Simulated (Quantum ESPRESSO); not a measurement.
## Electronic-structure run, with input and output: Cd$_{2}$SeS (part 1 of 2)

- system: Cd$_{2}$SeS (4 atoms in the cell)
- method: Kohn-Sham DFT of a periodic cell, LDA, GBRV 1.5 LDA, no spin polarisation (Quantum ESPRESSO 7.5)

The structure derives from a Materials Project entry.

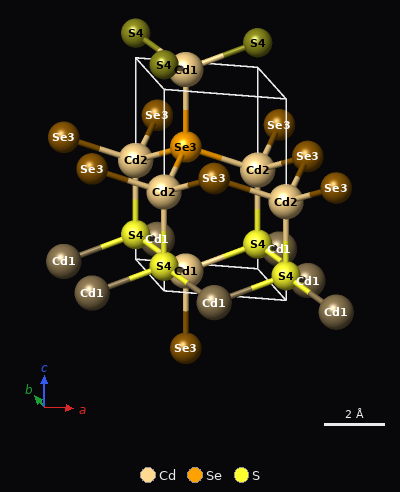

Figure 1. The input geometry (ball-and-stick view of the cell of the calculation, seen slightly off an axis; neighbours outside the cell are drawn fainter; atoms are numbered from 1 in the order of the input). An atom can appear more than once, as a periodic image. Near neighbours in the periodic cell (some may lie outside the picture): Cd has 3 S at 2.60 Å and 1 Se at 2.69 Å; Cd has 1 S at 2.58 Å and 3 Se at 2.66 Å; Se has 4 Cd at 2.66 to 2.69 Å; S has 4 Cd at 2.58 to 2.60 Å.

## Key numbers

```csv
quantity,value
outcome,converged
space group (tolerance 0.01 Å),P3m1 (156)
electrons treated,36
free energy,−4033.6946 eV
Fermi energy,4.782 eV
gap on the k-point mesh,0.39 eV
gap on the band path,0.39 eV
pressure,−4.61 GPa
largest force (length of the vector),0.020 eV/Å
hardware,"2 threads of Arm Neoverse V1, 24 GiB of memory available, shared host"
wall time,3 min (CPU time 6.1 min)
peak memory,0.48 GiB
```

## Remarks

Notes on the run: negative rho.

## Input file
```
&CONTROL
  calculation = 'scf'
  prefix = 'pwscf'
  outdir = './tmp'
  pseudo_dir = './pseudo'
  tprnfor = .true.
  tstress = .true.
  disk_io = 'low'
/
&SYSTEM
  ibrav = 0
  celldm(1) = 8
  nat = 4
  ntyp = 3
  ecutwfc = 45
  ecutrho = 360
  nbnd = 26
  occupations = 'smearing'
  smearing = 'fd'
  degauss = 0.00367493
/
&ELECTRONS
  conv_thr = 8d-10
  electron_maxstep = 120
  mixing_beta = 0.5
/
ATOMIC_SPECIES
Cd   112.4140 cd_lda_v1.uspp.F.UPF
Se    78.9710 se_lda_v1.uspp.F.UPF
S     32.0600 s_lda_v1.4.uspp.F.UPF
CELL_PARAMETERS alat
  1.0151732536267   0.0000000000000   0.0000000000000
 -0.5075866268252   0.8791658268997   0.0000000000000
  0.0000000000000   0.0000000000000   1.6553700857936
ATOMIC_POSITIONS crystal
Cd     0.3333333333    0.6666666667    0.0096440000
Cd     0.0000000000    0.0000000000    0.4902270000
Se     0.3333333333    0.6666666667    0.6257460000
S      0.0000000000    0.0000000000    0.1223820000
K_POINTS automatic
7 7 4 0 0 0
```

## File bands.in
```
&CONTROL
  calculation = 'bands'
  prefix = 'pwscf'
  outdir = './tmp'
  pseudo_dir = './pseudo'
  disk_io = 'low'
  verbosity = 'high'
/
&SYSTEM
  ibrav = 0
  celldm(1) = 8
  nat = 4
  ntyp = 3
  ecutwfc = 45
  ecutrho = 360
  nbnd = 26
  occupations = 'smearing'
  smearing = 'fd'
  degauss = 0.00367493
/
&ELECTRONS
  conv_thr = 1d-08
  electron_maxstep = 120
  mixing_beta = 0.5
  diago_full_acc = .true.
  startingwfc = 'random'
/
ATOMIC_SPECIES
Cd   112.4140 cd_lda_v1.uspp.F.UPF
Se    78.9710 se_lda_v1.uspp.F.UPF
S     32.0600 s_lda_v1.4.uspp.F.UPF
CELL_PARAMETERS alat
  1.0151732536267   0.0000000000000   0.0000000000000
 -0.5075866268252   0.8791658268997   0.0000000000000
  0.0000000000000   0.0000000000000   1.6553700857936
ATOMIC_POSITIONS crystal
Cd     0.3333333333    0.6666666667    0.0096440000
Cd     0.0000000000    0.0000000000    0.4902270000
Se     0.3333333333    0.6666666667    0.6257460000
S      0.0000000000    0.0000000000    0.1223820000
K_POINTS crystal
60
 0.0000000000  0.0000000000  0.0000000000 1
 0.0625000000  0.0000000000  0.0000000000 1
 0.1250000000  0.0000000000  0.0000000000 1
 0.1875000000  0.0000000000  0.0000000000 1
 0.2500000000  0.0000000000  0.0000000000 1
 0.3125000000  0.0000000000  0.0000000000 1
 0.3750000000  0.0000000000  0.0000000000 1
 0.4375000000  0.0000000000  0.0000000000 1
 0.5000000000  0.0000000000  0.0000000000 1
 0.4583333333  0.0833333333  0.0000000000 1
 0.4166666667  0.1666666667  0.0000000000 1
 0.3750000000  0.2500000000  0.0000000000 1
 0.3333333333  0.3333333333  0.0000000000 1
 0.2962962963  0.2962962963  0.0000000000 1
 0.2592592593  0.2592592593  0.0000000000 1
 0.2222222222  0.2222222222  0.0000000000 1
 0.1851851852  0.1851851852  0.0000000000 1
 0.1481481481  0.1481481481  0.0000000000 1
 0.1111111111  0.1111111111  0.0000000000 1
 0.0740740741  0.0740740741  0.0000000000 1
 0.0370370370  0.0370370370  0.0000000000 1
 0.0000000000  0.0000000000  0.0000000000 1
 0.0000000000  0.0000000000  0.1250000000 1
 0.0000000000  0.0000000000  0.2500000000 1
 0.0000000000  0.0000000000  0.3750000000 1
 0.0000000000  0.0000000000  0.5000000000 1
 0.0625000000  0.0000000000  0.5000000000 1
 0.1250000000  0.0000000000  0.5000000000 1
 0.1875000000  0.0000000000  0.5000000000 1
 0.2500000000  0.0000000000  0.5000000000 1
 0.3125000000  0.0000000000  0.5000000000 1
 0.3750000000  0.0000000000  0.5000000000 1
 0.4375000000  0.0000000000  0.5000000000 1
 0.5000000000  0.0000000000  0.5000000000 1
 0.4666666667  0.0666666667  0.5000000000 1
 0.4333333333  0.1333333333  0.5000000000 1
 0.4000000000  0.2000000000  0.5000000000 1
 0.3666666667  0.2666666667  0.5000000000 1
 0.3333333333  0.3333333333  0.5000000000 1
 0.3000000000  0.3000000000  0.5000000000 1
 0.2666666667  0.2666666667  0.5000000000 1
 0.2333333333  0.2333333333  0.5000000000 1
 0.2000000000  0.2000000000  0.5000000000 1
 0.1666666667  0.1666666667  0.5000000000 1
 0.1333333333  0.1333333333  0.5000000000 1
 0.1000000000  0.1000000000  0.5000000000 1
 0.0666666667  0.0666666667  0.5000000000 1
 0.0333333333  0.0333333333  0.5000000000 1
 0.0000000000  0.0000000000  0.5000000000 1
 0.5000000000  0.0000000000  0.5000000000 1
 0.5000000000  0.0000000000  0.4000000000 1
 0.5000000000  0.0000000000  0.3000000000 1
 0.5000000000  0.0000000000  0.2000000000 1
 0.5000000000  0.0000000000  0.1000000000 1
 0.5000000000  0.0000000000  0.0000000000 1
 0.3333333333  0.3333333333  0.0000000000 1
 0.3333333333  0.3333333333  0.1250000000 1
 0.3333333333  0.3333333333  0.2500000000 1
 0.3333333333  0.3333333333  0.3750000000 1
 0.3333333333  0.3333333333  0.5000000000 1
```

Launched with:
```bash
OMP_NUM_THREADS=1 mpirun -n 2 pw.x -nk 2 -in pw.in > pw.out
OMP_NUM_THREADS=1 mpirun -n 2 pw.x -nk 2 -in bands.in > bands.out
```

## Log
```
This program is part of the open-source Quantum ESPRESSO suite
     for quantum simulation of materials; please cite
         "P. Giannozzi et al., J. Phys.:Condens. Matter 21 395502 (2009);
         "P. Giannozzi et al., J. Phys.:Condens. Matter 29 465901 (2017);
         "P. Giannozzi et al., J. Chem. Phys. 152 154105 (2020);
          URL
     in publications or presentations arising from this work. More details at

     Message from routine setup:
     using ibrav=0 with symmetry is DISCOURAGED, use correct ibrav instead

     K-points division:     npool     =       2
     Subspace diagonalization in iterative solution of the eigenvalue problem:
     a serial algorithm will be used

     G-vector sticks info
     --------------------
     sticks:   dense  smooth     PW     G-vecs:    dense   smooth      PW
     Sum        1639     823    241                87337    30903    4795

     Using Slab Decomposition

     bravais-lattice index     =            0
     lattice parameter (alat)  =       8.0000  a.u.
     unit-cell volume          =     756.4427 (a.u.)^3
     number of atoms/cell      =            4
     number of atomic types    =            3
     number of electrons       =        36.00
     number of Kohn-Sham states=           26
     kinetic-energy cutoff     =      45.0000  Ry
     charge density cutoff     =     360.0000  Ry
     scf convergence threshold =      8.0E-10
     mixing beta               =       0.5000
     number of iterations used =            8  plain     mixing
     Exchange-correlation=  SLA  PZ   NOGX NOGC
                           (   1   1   0   0   0   0   0)

     celldm(1)=   8.000000  celldm(2)=   0.000000  celldm(3)=   0.000000
     celldm(4)=   0.000000  celldm(5)=   0.000000  celldm(6)=   0.000000

     crystal axes: (cart. coord. in units of alat)
               a(1) = (   1.015173   0.000000   0.000000 )
               a(2) = (  -0.507587   0.879166   0.000000 )
               a(3) = (   0.000000   0.000000   1.655370 )

     reciprocal axes: (cart. coord. in units 2 pi/alat)
               b(1) = (  0.985054  0.568721 -0.000000 )
               b(2) = (  0.000000  1.137442  0.000000 )
               b(3) = (  0.000000 -0.000000  0.604095 )

     PseudoPot. # 1 for Cd read from file:
     cd_lda_v1.uspp.F.UPF
     Pseudo is Ultrasoft + core correction, Zval = 12.0
     Generated by new atomic code, or converted to UPF format
     Using radial grid of  889 points,  6 beta functions with:
                l(1) =   0
                l(2) =   0
                l(3) =   1
                l(4) =   1
                l(5) =   2
                l(6) =   2
     Q(r) pseudized with  6 coefficients,  rinner =    1.000   1.000   1.000
                                                       1.000   1.000

     PseudoPot. # 2 for Se read from file:
     se_lda_v1.uspp.F.UPF
     Pseudo is Ultrasoft + core correction, Zval =  6.0
     Generated by new atomic code, or converted to UPF format
     Using radial grid of  877 points,  6 beta functions with:
                l(1) =   0
                l(2) =   0
                l(3) =   1
                l(4) =   1
                l(5) =   2
                l(6) =   2
     Q(r) pseudized with  8 coefficients,  rinner =    1.300   1.300   1.300
                                                       1.300   1.300

     PseudoPot. # 3 for S  read from file:
     s_lda_v1.4.uspp.F.UPF
     Pseudo is Ultrasoft + core correction, Zval =  6.0
     Generated by new atomic code, or converted to UPF format
     Using radial grid of  907 points,  6 beta functions with:
                l(1) =   0
                l(2) =   0
                l(3) =   1
                l(4) =   1
                l(5) =   2
                l(6) =   2
     Q(r) pseudized with  8 coefficients,  rinner =    1.300   1.300   1.300
                                                       1.300   1.300

     atomic species   valence    mass     pseudopotential
     Cd               12.00   112.41400     Cd( 1.00)
     Se                6.00    78.97100     Se( 1.00)
     S                 6.00    32.06000     S ( 1.00)

      6 Sym. Ops. (no inversion) found

   Cartesian axes

     site n.     atom                  positions (alat units)
         1        Cd     tau(   1) = (  -0.0000000   0.5861106   0.0159644  )
         2        Cd     tau(   2) = (   0.0000000   0.0000000   0.8115071  )
         3        Se     tau(   3) = (  -0.0000000   0.5861106   1.0358412  )
         4        S      tau(   4) = (   0.0000000   0.0000000   0.2025875  )

     number of k points=    28  Fermi-Dirac smearing, width (Ry)=  0.0037
                       cart. coord. in units 2pi/alat
        k(    1) = (   0.0000000   0.0000000   0.0000000), wk =   0.0102041
        k(    2) = (   0.0000000   0.0000000   0.1510236), wk =   0.0204082
        k(    3) = (   0.0000000   0.0000000  -0.3020473), wk =   0.0102041
        k(    4) = (   0.0000000   0.1624917   0.0000000), wk =   0.0612245
        k(    5) = (   0.0000000   0.1624917   0.1510236), wk =   0.0612245
        k(    6) = (   0.0000000   0.1624917  -0.3020473), wk =   0.0612245
        k(    7) = (   0.0000000   0.3249834   0.0000000), wk =   0.0612245
        k(    8) = (   0.0000000   0.3249834   0.1510236), wk =   0.0612245
        k(    9) = (   0.0000000   0.3249834  -0.3020473), wk =   0.0612245
        k(   10) = (   0.0000000   0.4874751   0.0000000), wk =   0.0612245
        k(   11) = (   0.0000000   0.4874751   0.1510236), wk =   0.0612245
        k(   12) = (   0.0000000   0.4874751  -0.3020473), wk =   0.0612245
        k(   13) = (   0.1407219   0.2437375   0.0000000), wk =   0.0612245
        k(   14) = (   0.1407219   0.2437375   0.1510236), wk =   0.1224490
        k(   15) = (   0.1407219   0.2437375  -0.3020473), wk =   0.0612245
        k(   16) = (   0.1407219   0.4062292   0.0000000), wk =   0.1224490
        k(   17) = (   0.1407219   0.4062292   0.1510236), wk =   0.1224490
        k(   18) = (   0.1407219   0.4062292  -0.3020473), wk =   0.1224490
        k(   19) = (   0.1407219   0.5687209   0.0000000), wk =   0.0612245
        k(   20) = (   0.1407219   0.5687209   0.1510236), wk =   0.1224490
        k(   21) = (   0.1407219   0.5687209  -0.3020473), wk =   0.0612245
        k(   22) = (   0.2814439   0.4874751   0.0000000), wk =   0.0612245
        k(   23) = (   0.2814439   0.4874751   0.1510236), wk =   0.1224490
        k(   24) = (   0.2814439   0.4874751  -0.3020473), wk =   0.0612245
        k(   25) = (   0.0000000  -0.1624917   0.1510236), wk =   0.0612245
        k(   26) = (   0.0000000  -0.3249834   0.1510236), wk =   0.0612245
        k(   27) = (   0.0000000  -0.4874751   0.1510236), wk =   0.0612245
        k(   28) = (  -0.1407219  -0.4062292   0.1510236), wk =   0.1224490

     Dense  grid:    87337 G-vectors     FFT dimensions: (  50,  50,  80)

     Smooth grid:    30903 G-vectors     FFT dimensions: (  36,  36,  60)

     Initial potential from superposition of free atoms

     starting charge      34.9998, renormalised to      36.0000

     negative rho (up, down):  4.066E-02 0.000E+00
     Starting wfcs are   26 randomized atomic wfcs

     Self-consistent Calculation

     iteration #  1     ecut=    45.00 Ry     beta= 0.50
     Davidson diagonalization with overlap
     ethr =  1.00E-02,  avg # of iterations =  4.2

     Threshold (ethr) on eigenvalues was too large:
     Diagonalizing with lowered threshold

     Davidson diagonalization with overlap
     ethr =  5.34E-04,  avg # of iterations =  2.0

     negative rho (up, down):  3.955E-02 0.000E+00

     total energy              =    -296.41521258 Ry
     estimated scf accuracy    <       0.18876254 Ry

     iteration #  2     ecut=    45.00 Ry     beta= 0.50
     Davidson diagonalization with overlap
     ethr =  5.24E-04,  avg # of iterations =  2.0

     negative rho (up, down):  4.006E-02 0.000E+00

     total energy              =    -296.46823175 Ry
     estimated scf accuracy    <       0.02029023 Ry

     iteration #  3     ecut=    45.00 Ry     beta= 0.50
     Davidson diagonalization with overlap
     ethr =  5.64E-05,  avg # of iterations =  3.7

     negative rho (up, down):  4.033E-02 0.000E+00

     total energy              =    -296.47077527 Ry
     estimated scf accuracy    <       0.00200505 Ry

     iteration #  4     ecut=    45.00 Ry     beta= 0.50
     Davidson diagonalization with overlap
     ethr =  5.57E-06,  avg # of iterations =  4.5

     negative rho (up, down):  4.040E-02 0.000E+00

     total energy              =    -296.47093988 Ry
     estimated scf accuracy    <       0.00033924 Ry

     iteration #  5     ecut=    45.00 Ry     beta= 0.50
     Davidson diagonalization with overlap
     ethr =  9.42E-07,  avg # of iterations =  5.5

     negative rho (up, down):  4.045E-02 0.000E+00

     total energy              =    -296.47106939 Ry
     estimated scf accuracy    <       0.00001454 Ry

     iteration #  6     ecut=    45.00 Ry     beta= 0.50
     Davidson diagonalization with overlap
     ethr =  4.04E-08,  avg # of iterations =  6.6
```
